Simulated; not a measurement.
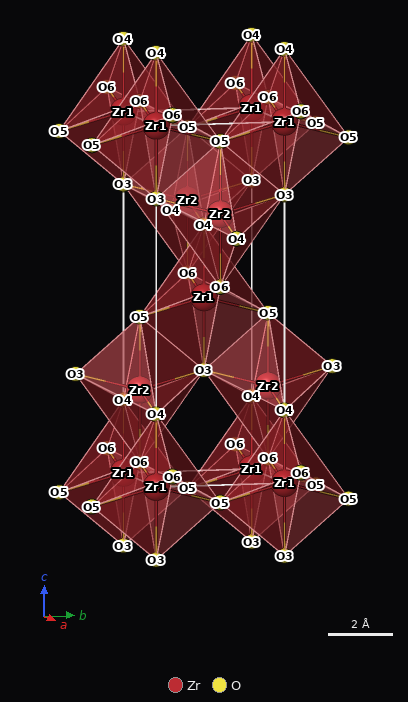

Fig. 1: The structure (polyhedral view of the cell 2 times as large as that of the calculation, set on its symmetry axes, seen slightly off an axis; polyhedra are completed across the faces of the cell; atoms are numbered from 1 in the order of the input).

# What a change does: single-point calculation on ZrO$_{2}$

System: ZrO$_{2}$ (6 atoms in the cell).
Method of the first run: DFT PBEsol, scalar-relativistic, plane waves, PAW, no spin polarisation.

The structure derives from a Materials Project entry. Text and figures count atoms from 1; the logs count them from 0 in places.

Input file, the first run:
```yaml
crystal:
  lattice:
    - [-2.0794332181, 1.9994550174, 5.6972124058]
    - [2.0794332181, -1.9994550174, 5.6972124058]
    - [2.0794332181, 1.9994550174, -5.6972124058]
  atoms:
    - { symbol: Zr, position: [0.0, 0.0, 0.0] }
    - { symbol: Zr, position: [0.75, 0.25, 0.5] }
    - { symbol: O, position: [0.7986006751, 0.7986006751, 0.0] }
    - { symbol: O, position: [0.2013993249, 0.2013993249, 0.0] }
    - { symbol: O, position: [0.9513993249, 0.4513993249, 0.5] }
    - { symbol: O, position: [0.5486006751, 0.0486006751, 0.5] }
basis:
  ecutwfc: 520.0
kpoints:
  mp_grid: { grid: [8, 8, 8] }
hamiltonian:
  xc: pbesol
  pseudopotentials: { kind: paw }
scf:
  occupations: { method: gaussian, width: 0.05 }
output:
  forces: true
  stress: true
  eigenvalues: true
```

Command:
```bash
dft run input.yaml --threads 2 --pin off --max-ram 4096MiB --backend cpu --events-out ev --progress --plain --runs-dir out
```

Hardware: 2 threads of Arm Neoverse N1, 98 GiB of memory available, shared host.

Output, shortened to warnings, some set-up lines, iterations and results (the first run):
```
Basis set: ecut = 520 eV, 2565 PW (Γ), FFT grids on a1+a3, a2+a3, a3, exchange–correlation on 60×64×96 points (8 copies of the dense FFT grid, shifted against one another)
Symmetry: 8 space group operations
k-points: 95 of 512
Initial density: superposition of atomic densities (neutral atoms: chi_scale 0, normalization atom), corrected by the library's trained network
[...]
SCF iter   1: F=—  HF=-10510.615190 eV  |F-HF|=—  |Δ(HF+E_count)|=         —  Δρ=1.45e-2  dr2=1.71e-1  ethr=1.77e-3  ⟨swp⟩=4.9  Hψ=11940  notcnv=0
SCF iter   2: F=—  HF=-10510.583767 eV  |F-HF|=—  |Δ(HF+E_count)|=   3.14e-2  Δρ=5.47e-3  dr2=2.14e-2  ethr=3.57e-4  ⟨swp⟩=2.0  Hψ=5218  notcnv=0  defer=167
SCF iter   3: F=—  HF=-10510.579518 eV  |F-HF|=—  |Δ(HF+E_count)|=   4.25e-3  Δρ=1.43e-3  dr2=1.33e-3  ethr=4.46e-5  ⟨swp⟩=2.0  Hψ=4275  notcnv=0  defer=72
SCF iter   4: F=—  HF=-10510.580161 eV  |F-HF|=—  |Δ(HF+E_count)|=   6.43e-4  Δρ=6.19e-4  dr2=3.29e-4  ethr=2.77e-6  ⟨swp⟩=2.0  Hψ=4935  notcnv=0  defer=72
SCF iter   5: F=—  HF=-10510.580137 eV  |F-HF|=—  |Δ(HF+E_count)|=   2.39e-5  Δρ=1.67e-4  dr2=2.92e-5  ethr=6.85e-7  ⟨swp⟩=2.0  Hψ=4096  notcnv=0  defer=72
SCF iter   6: F=—  HF=-10510.580146 eV  |F-HF|=—  |Δ(HF+E_count)|=   8.51e-6  Δρ=6.07e-5  dr2=3.51e-6  ethr=6.07e-8  ⟨swp⟩=2.0  Hψ=4043  notcnv=0  defer=72
SCF iter   7: F=—  HF=-10510.580148 eV  |F-HF|=—  |Δ(HF+E_count)|=   2.52e-6  Δρ=1.30e-5  dr2=2.06e-7  ethr=7.31e-9  ⟨swp⟩=2.0  Hψ=3725  notcnv=0  defer=72
SCF iter   8: F=-10510.580149 eV  HF=-10510.580149 eV  |F-HF|=5.45e-9  |Δ(HF+E_count)|=   3.69e-7  Δρ=2.76e-6  dr2=6.81e-9  ethr=2.08e-10  ⟨swp⟩=7.8  Hψ=11420  notcnv=0
SCF 1 converged in 8 iterations: F = -10510.580149 eV  dr2 = 6.81e-9
SCF converged after 8 iterations
Free energy (F): -10510.580149 eV
Harris-Foulkes:  -10510.580149 eV  (|F-HF|=5.45e-9)
Internal energy: -10510.580149 eV  (E = F + TS)
E sigma→0 (E₀):  -10510.580149 eV
Fermi energy:    7.595615 eV
--- Per-component energies (eV) ---
  E_band       = -387.128555
  E_kinetic    = 1353.182724
  E_local      = -3404.749294  (includes V_loc(G=0)·N_el)
  E_nonlocal   = 347.578140
  E_hartree    = 1184.759924
  E_xc         = -610.390550
  E_vxc        = -751.830608  (∫ρ·V_xc dr)
  E_paw        = -6405.657383  (= ΣΔE_a)
  E_vpaw       = -300.834503  (= ΣTr[D̂ρ^β])
  E_aug_tail   = 0.003034  (compensation charges beyond the density's cutoff)
  E_ewald      = -2975.779336
  E_core_change = 0.472593  (= ΣΔE_core)
  E_smearing   = -0.000000  (= −TS)
  E_closure    = -0.000000  (closes the sum)
  Σ components = -10510.580149   (vs F -10510.580149, Δ=0.00e0)
--- Forces (eV/Å), atoms counted from 1 ---
  atom   1  Zr     0.00000000     0.00000000    -0.82087804
  atom   2  Zr     0.00000000     0.00000000     0.82087804
  atom   3  O      0.00000000     0.00000000     0.55230522
  atom   4  O      0.00000000     0.00000000    -0.68991386
  atom   5  O      0.00000000     0.00000000    -0.55230522
  atom   6  O      0.00000000     0.00000000     0.68991386
  max |Σ_I F_I| component: 1.11e-16 eV/Å
--- Stress (GPa, compression-positive) ---
      -19.348609       0.000000       0.000000
        0.000000      -8.145469       0.000000
        0.000000       0.000000     -20.183807
  P = ⅓ Tr σ = -15.8926 GPa (-158.926 kbar)
```

The input of the second run differs as follows (lines with − go, lines with + come):
```diff
-    - [-2.0794332181, 1.9994550174, 5.6972124058]
-    - [2.0794332181, -1.9994550174, 5.6972124058]
-    - [2.0794332181, 1.9994550174, -5.6972124058]
+    - [-2.0528404664, 1.9994550174, 4.9517827452]
+    - [2.0528404664, -1.9994550174, 4.9517827452]
+    - [2.0528404664, 1.9994550174, -4.9517827452]
-basis:
-  ecutwfc: 520.0
+  mixing: { preconditioner: resta }
```

What does this change do to the results?

With the same functional and potentials, the second run lies 14.6 meV per atom lower (other lines of the input change too). The pressure goes from −15.89 to 13.56 GPa. The largest force goes from 0.821 to 1.942 eV/Å. The volume per atom goes from 15.79 to 13.55 Å³. The SCF takes 7 iterations against 8. The plane waves at Γ go from 2565 to 1621.

Output, shortened to warnings, some set-up lines, iterations and results (the second run):
```
Basis set: ecut = 420 eV, 1621 PW (Γ), exchange–correlation on 80×80×80 points (8 copies of the dense FFT grid, shifted against one another)
Symmetry: 8 space group operations
k-points: 95 of 512
Initial density: superposition of atomic densities (neutral atoms: chi_scale 0, normalization atom), corrected by the library's trained network
[...]
SCF iter   1: F=—  HF=-10510.697135 eV  |F-HF|=—  |Δ(HF+E_count)|=         —  Δρ=1.42e-2  dr2=1.28e-1  ethr=1.77e-3  ⟨swp⟩=5.5  Hψ=12216  notcnv=0
SCF iter   2: F=—  HF=-10510.668025 eV  |F-HF|=—  |Δ(HF+E_count)|=   2.91e-2  Δρ=3.58e-3  dr2=8.32e-3  ethr=2.66e-4  ⟨swp⟩=2.0  Hψ=5215  notcnv=0  defer=151
SCF iter   3: F=—  HF=-10510.666907 eV  |F-HF|=—  |Δ(HF+E_count)|=   1.12e-3  Δρ=1.39e-3  dr2=1.59e-3  ethr=1.73e-5  ⟨swp⟩=2.0  Hψ=3901  notcnv=0  defer=56
SCF iter   4: F=—  HF=-10510.667325 eV  |F-HF|=—  |Δ(HF+E_count)|=   4.19e-4  Δρ=3.67e-4  dr2=1.27e-4  ethr=3.32e-6  ⟨swp⟩=2.0  Hψ=4642  notcnv=0  defer=56
SCF iter   5: F=—  HF=-10510.667391 eV  |F-HF|=—  |Δ(HF+E_count)|=   6.61e-5  Δρ=3.03e-4  dr2=6.59e-5  ethr=2.65e-7  ⟨swp⟩=2.0  Hψ=4219  notcnv=0  defer=56
SCF iter   6: F=—  HF=-10510.667453 eV  |F-HF|=—  |Δ(HF+E_count)|=   6.16e-5  Δρ=5.22e-5  dr2=1.87e-6  ethr=1.37e-7  ⟨swp⟩=2.0  Hψ=4032  notcnv=0  defer=56
SCF iter   7: F=-10510.667456 eV  HF=-10510.667456 eV  |F-HF|=1.04e-7  |Δ(HF+E_count)|=   3.06e-6  Δρ=1.13e-5  dr2=7.24e-8  ethr=2.08e-10  ⟨swp⟩=5.7  Hψ=12701  notcnv=0
SCF 1 converged in 7 iterations: F = -10510.667456 eV  dr2 = 7.24e-8
SCF converged after 7 iterations
Free energy (F): -10510.667456 eV
Harris-Foulkes:  -10510.667456 eV  (|F-HF|=1.04e-7)
Internal energy: -10510.667456 eV  (E = F + TS)
E sigma→0 (E₀):  -10510.667456 eV
Fermi energy:    9.337448 eV
--- Per-component energies (eV) ---
  E_band       = -299.501718
  E_kinetic    = 1382.592346
  E_local      = -3282.248672  (includes V_loc(G=0)·N_el)
  E_nonlocal   = 347.650668
  E_hartree    = 1159.269121
  E_xc         = -618.322918
  E_vxc        = -762.375394  (∫ρ·V_xc dr)
  E_paw        = -6408.199554  (= ΣΔE_a)
  E_vpaw       = -303.674000  (= ΣTr[D̂ρ^β])
  E_aug_tail   = 0.009936  (compensation charges beyond the density's cutoff)
  E_ewald      = -3091.890976
  E_core_change = 0.472593  (= ΣΔE_core)
  E_smearing   = -0.000000  (= −TS)
  E_closure    = -0.000000  (closes the sum)
  Σ components = -10510.667456   (vs F -10510.667456, Δ=0.00e0)
--- Forces (eV/Å), atoms counted from 1 ---
  atom   1  Zr     0.00000000    -0.00000000    -0.70386510
  atom   2  Zr     0.00000000     0.00000000     0.70386510
  atom   3  O      0.00000000    -0.00000000    -1.94233833
  atom   4  O      0.00000000     0.00000000     1.89402789
  atom   5  O      0.00000000     0.00000000     1.94233833
  atom   6  O      0.00000000    -0.00000000    -1.89402789
  max |Σ_I F_I| component: 2.22e-16 eV/Å
--- Stress (GPa, compression-positive) ---
       -1.632251       0.000000       0.000000
        0.000000       8.967958       0.000000
        0.000000       0.000000      33.343170
  P = ⅓ Tr σ = 13.5596 GPa (135.596 kbar)
```

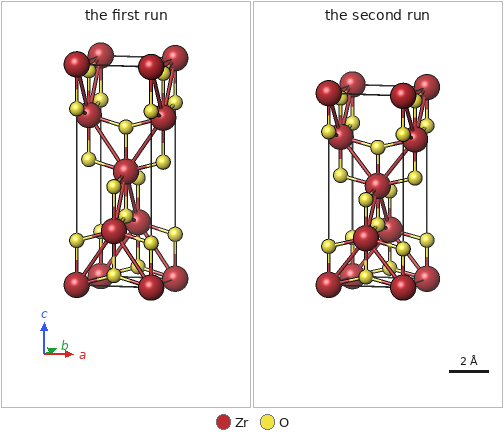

Fig. 2: The two input geometries at one scale (ball-and-stick view of the cell 2 times as large as that of the calculation, set on its symmetry axes, seen slightly off an axis). The atoms keep their places relative to the cell (all moves are under 0.005 Å). The drawn cell changes as follows: a stays at 3.999 Å, b 4.159 → 4.106 Å (−1.3 %), c 11.394 → 9.904 Å (−13.1 %); the volume changes by −14.2 %. Among the contacts that change: Zr–Zr 3.527 → 3.216 Å, O–Zr 2.295 → 1.995 Å, Zr–Zr 3.480 → 3.182 Å, O–Zr 2.152 → 2.109 Å.

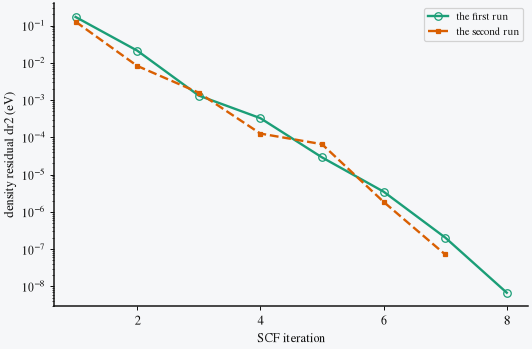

Fig. 3: Convergence of the two runs: density residual dr2 against the SCF iteration. The first run takes 8 iterations in all, and the second run takes 7.

The two runs side by side:

```csv
quantity,the first run,the second run
outcome,converged,converged
free energy per atom (eV),−1751.7634,−1751.7779
gap on the mesh (eV),3.63,3.63
pressure (GPa),−15.89,13.56
volume per atom (Å³),15.79,13.55
largest force (eV/Å),0.821,1.942
SCF iterations,8,7
irreducible k-points,95,95
plane waves at Γ,2565,1621
wall time (shared host),20 s,15 s
```
